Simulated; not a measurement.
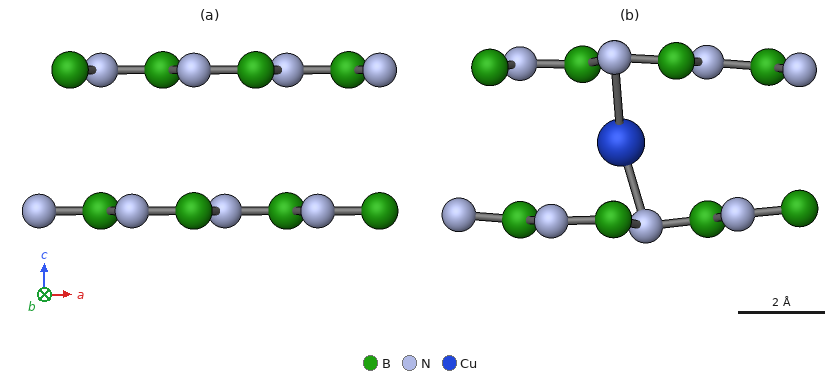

Left: perfect BN. Right: the same region with one point defect, after relaxing the atoms in a supercell of 48 sites. The picture is a ball-and-stick view of the atoms within 4.6 Å of one point, in a slice 3.4 Å thick across the line of sight, seen along the b axis.

Theory: DFT PBE+D3(BJ), scalar-relativistic, plane waves, PAW. Settings: plane-wave cutoff 420 eV; k-point mesh 3 × 3 × 3; occupations gaussian; smearing width 0.01 eV; collinear spin. The cell is small and the k-mesh coarse, so the numbers are rough. The axes drawn are those of the host's conventional cell.

Which defect is it?

An extra copper atom is put between the host's atoms (an interstitial).

The charge state of the cell is 0.

What does the relaxation do around it?

The Cu atom starts with 4 N at 1.87 to 2.18 Å, 4 B at 1.92 to 2.22 Å around its place and ends with 3 B at 2.04 to 2.21 Å, 3 N at 2.04 to 2.37 Å. Of the host's atoms, a nitrogen atom moves furthest from its site, by 0.35 Å. The Cu atom itself moves 0.48 Å from where it was put. The cell's net moment is 1.00 μB. Relaxing the atoms from the host's sites lowers the energy by 1.25 eV. At a tolerance of 0.02 Å the relaxed supercell has space group Cm.

Wall times, where recorded: PBE+D3(BJ) single point (48 atoms), 27 s; PBE+D3(BJ) relaxation (49 atoms), 26 min. They ran on 4 threads of Arm Neoverse V2. Launch command: `dft run input.yaml --threads 4 --pin off --max-ram 8192MiB --backend cpu --events-out ev --progress --plain --runs-dir out`. Each time covers all that its run computed. The machines were shared, so the times are rough. The program was a development build.
